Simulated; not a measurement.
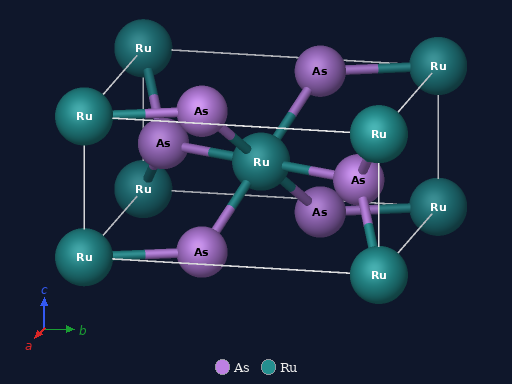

The crystal in a ball-and-stick representation, seen slightly off an axis. The conventional unit cell is outlined; an atom on or near a face, edge or corner is repeated at each equivalent position.

Which compound is drawn?

As₂Ru. The cell holds 4 As, 2 Ru, counting shared atoms by their share.

Which Bravais lattice does it have?

Primitive orthorhombic.

Determine the space group.

Pnnm (No. 58), with As on 4g and Ru on 2a.

What are the neighbours of Ru?

Six As in a distorted octahedral arrangement. Some metal-metal contacts may not be counted.

What kind of network do the bonds form?

The bonds build a three-dimensional framework.

The initial geometry was a structure as deposited in the Crystallography Open Database. Earlier steps of the study may have refined or changed the cell and positions. An electronic-structure calculation with the program was run on it.

Cost: the PBE single point behind this (12 atoms in its input) took 34 s on 2 threads of Arm Neoverse V2, with a peak memory of 1 GiB. The host was shared with other jobs. The program was a development build.
